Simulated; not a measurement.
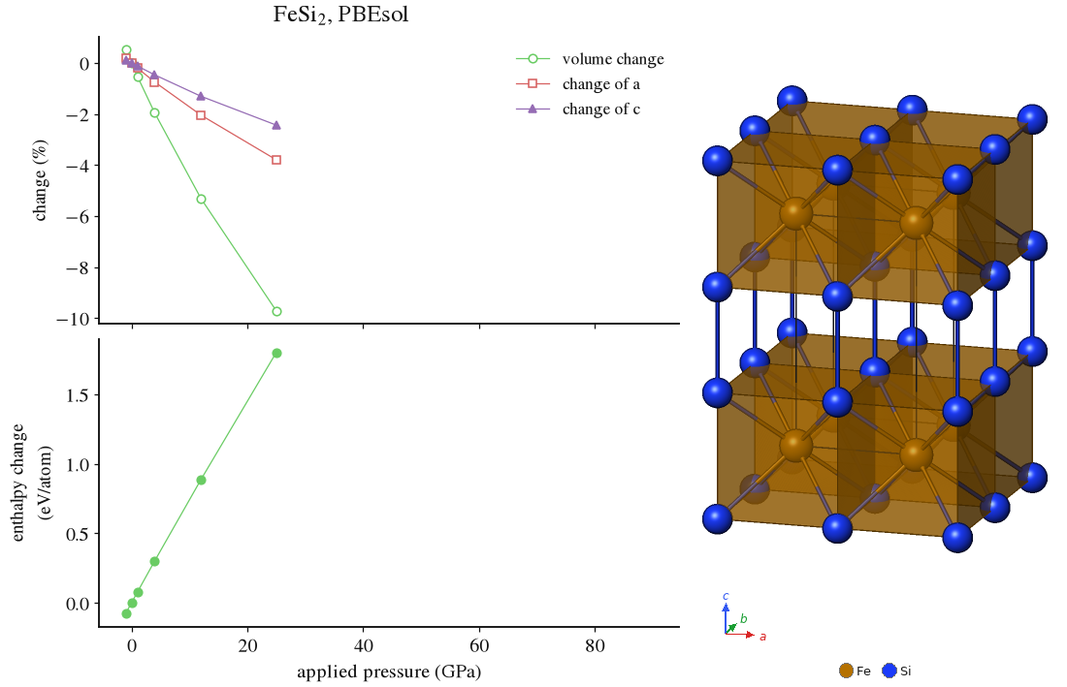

The picture above shows the volume change, change of a, change of c and enthalpy change against applied pressure for FeSi₂, space group P4/mmm (No. 123). The conventional cell is drawn beside the plot.

Cell as given: a = 2.676 Å, b = 2.676 Å, c = 5.106 Å, α = 90.00°, β = 90.00°, γ = 90.00°; 3 atoms.

Calculation: volume, enthalpy and cell of a crystal along a series of hydrostatic pressures at zero temperature, keeping its symmetry; changes are against the given cell; the k mesh follows the cell and the gap; plane waves with PAW datasets, Γ-centred k mesh; energies extrapolated to zero smearing. Level: PBEsol, no spin polarisation.

| setting | value |
| --- | --- |
| wave cutoff | 420 eV |
| occupations | Gaussian |
| k mesh at zero pressure | 16×16×8 |
| smearing width at zero pressure | 0.1 eV |

The change of b equals the change of a.

The points at applied pressure 50 GPa and 90 GPa are left out of the plot. What values does the calculation give there?

```json
{"applied pressure (GPa)": "50", "volume change (%)": "-16.05", "change of a (%)": "-6.42", "change of c (%)": "-4.13", "enthalpy change (eV/atom)": "3.46"}
{"applied pressure (GPa)": "90", "volume change (%)": "-23.06", "change of a (%)": "-9.49", "change of c (%)": "-6.08", "enthalpy change (eV/atom)": "5.90"}
```

Note: far from the equilibrium volume; no spin polarisation, a magnetic state may lie lower.

Timing: 8 timed runs behind this (inputs of 3 atoms) took 34 to 88 s of wall time each (median 34 s), on one thread of Intel Xeon at 2.5 GHz (Skylake/Cascade Lake), where recorded. For example: PBEsol cell relaxation, 88 s. Launch command of the longest: `dft run input.yaml --threads 1 --pin off --max-ram 2560MiB --backend cpu --events-out ev --progress --plain --runs-dir out`. Some hosts were shared, and the program was a development build.
